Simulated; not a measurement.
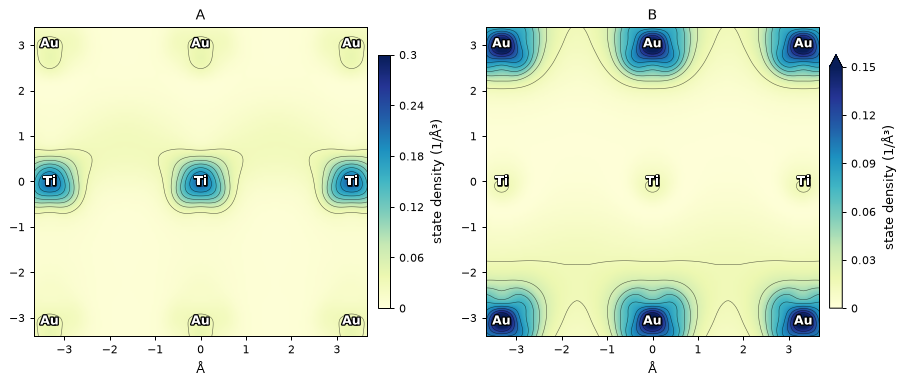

TiAu: densities of the states in two energy windows, on the (100) plane of the conventional cell.

Space group P4/nmm; the calculation finds a residual pressure of about 3 GPa at this fixed cell. Spin-orbit coupling, left out here, splits and shifts the levels of such heavy elements, by tenths of an eV up to several eV. The cell comes from a database of computed structures, not from a measurement.

These are results of an electronic-structure code, DFT PBE, scalar-relativistic, plane waves, PAW, not measurements.

In a PAW calculation such maps are meaningful between the atoms, not at the nuclei.

Question: Match the panels to the energy ranges (zero at the Fermi level): −8.8 to −5.9 eV and −1.2 to 0.0 eV.

Answer: Panel A: −1.2 to 0.0 eV, the filled states just under the Fermi level, mainly Ti 3d (80 %).
Panel B: −8.8 to −5.9 eV, the lower third of the occupied valence band, mainly Au 5d (70 %) and Au 6s (20 %).
The characters are Löwdin shares on a minimal set of atomic orbitals.

Time and hardware: of two timed runs behind this (inputs of 4 atoms), the shorter needed 24 s of wall time and the longer 67 s, on one thread of Arm Neoverse N1. The hosts were shared, so the times are rough. The program was a development build.
